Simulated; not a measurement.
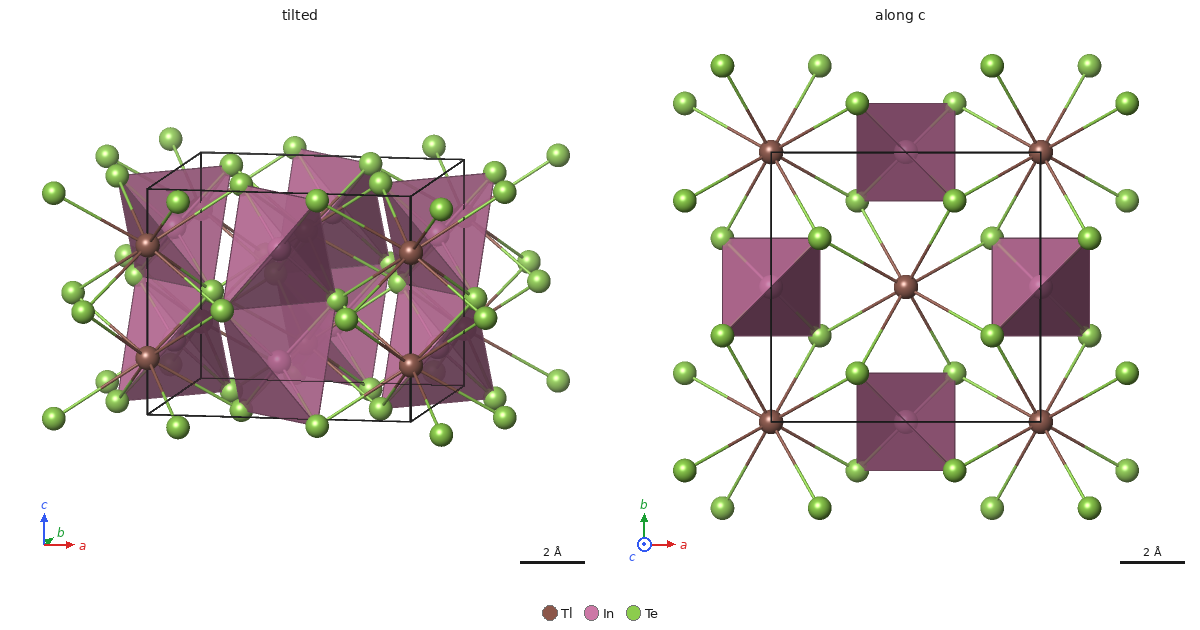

Drawn in the polyhedral manner and seen slightly off an axis and along the c axis. The frame is the conventional unit cell; atoms at its boundary are shown with their periodic copies. Some neighbours outside the box are added.

TlInTe2, space group I4/mcm (No. 140), a = 8.523 Å, b = 8.523 Å, c = 7.222 Å, α = 90.00°, β = 90.00°, γ = 90.00°. The structure was taken from a structure as deposited in the Crystallography Open Database. Earlier steps of the study may have refined or changed the cell and positions. It was run through an electronic-structure code as a DFT input.

This one geometry was computed with an electronic-structure code (DFT, plane waves, PAW) at six levels of theory: HSE06, PBE, PBE0, dielectric-dependent PBE0 (fraction 1/eps_inf of PBE), LDA and r2SCAN.

Question: Which level gives the highest pressure at this volume, and what does that say about its equilibrium volume?

Answer: Highest: PBE (1.7 GPa) and dielectric-dependent PBE0 (fraction 1/eps_inf of PBE) (1.4 GPa), which points to the largest equilibrium volume. Lowest, with the smallest volume: LDA (-2.1 GPa). Levels within 0.5 GPa of each other can't be told apart.

Question: How does the band gap change with the level of theory?

Answer: LDA: a gap of 0.32 eV, indirect; PBE: a gap of 0.42 eV, indirect; r2SCAN: a gap of 0.73 eV, indirect; dielectric-dependent PBE0 (fraction 1/eps_inf of PBE): a gap of 0.73 eV, indirect; HSE06: a gap of 0.93 eV, indirect; PBE0: a gap of 1.51 eV, indirect.

Question: Collect the results in a table.

Answer:
| level | cutoff (eV) | k-mesh of the run's cell | gap (eV) | pressure (GPa) |
| --- | --- | --- | --- | --- |
| HSE06 | 420 | 4×4×4 | 0.93 | 0.6 |
| PBE | 420 | 6×6×6 | 0.42 | 1.7 |
| PBE0 | 420 | 4×4×4 | 1.51 | 0.5 |
| dielectric-dependent PBE0 (fraction 1/eps_inf of PBE) | 420 | 4×4×4 | 0.73 | 1.4 |
| LDA | 420 | 6×6×6 | 0.32 | -2.1 |
| r2SCAN | 500 | 6×6×6 | 0.73 | 0.9 |

Gaps are taken on the k-mesh or band path of each run.

Run times: 6 timed runs behind this (inputs of 8 atoms) took 12 s to 8.4 min of wall time each (median 4 min), on 4 threads of Intel Xeon Platinum 8375C (Ice Lake). Of these: LDA single point, 12 s; PBE band structure, 17 s; r2SCAN single point, 22 s; PBE0 single point, 7.6 min; HSE06 single point, 7.6 min. Launch command: `dft run input.yaml --threads 4 --pin off --max-ram 7372MiB --backend cpu --events-out ev --progress --plain --runs-dir out`. Each time covers all that its run computed. The hosts were shared, and the program was a development build.
